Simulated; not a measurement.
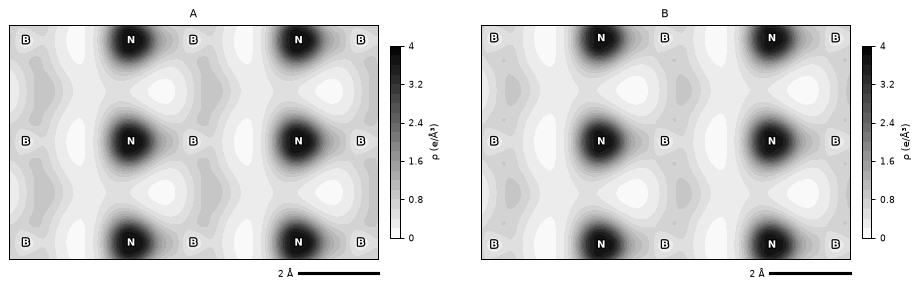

BN. The valence pseudo-density of two cells that differ in size, on the (11̄0) plane of each (indices in the axes of the calculation cell), at one length scale and on one colour scale: B has 6.3 Å³ an atom and A 6.0.

The calculation used DFT PBE, scalar-relativistic, plane waves, PAW.

In a PAW calculation such maps are meaningful between the atoms, not at the nuclei.

The larger cell:

```yaml
crystal:
  lattice:
    - [2.60472, 0.00000, 0.00000]
    - [-1.30236, 2.25575, 0.00000]
    - [0.00000, 0.00000, 4.30725]
  atoms:
    - { symbol: B, position: [0.66667, 0.33333, 0.00007] }
    - { symbol: B, position: [0.33333, 0.66667, 0.50007] }
    - { symbol: N, position: [0.66667, 0.33333, 0.62493] }
    - { symbol: N, position: [0.33333, 0.66667, 0.12493] }
```

The smaller cell: a = 2.554 Å, b = 2.554 Å, c = 4.227 Å, α = 90.00°, β = 90.00°, γ = 120.00°.

Question: What changes from the larger cell to the smaller?

Answer: From the larger cell to the smaller, one B–N contact goes from 1.62 to 1.58 Å, and the density at its midpoint from 1.3 to 1.4 e/Å³; the pressure goes from −19 to 0.0 GPa; the Kohn–Sham gap goes from 5.3 eV to 5.2 eV.

Wall-clock times with 4 atoms in the input: PBE single point, 2.4 s; PBE fixed-volume relaxation, 8.4 s. They ran on one thread of Arm Neoverse V2. The times give a sense of scale, and aren't a controlled comparison. The hosts were shared, and the program was a development build.
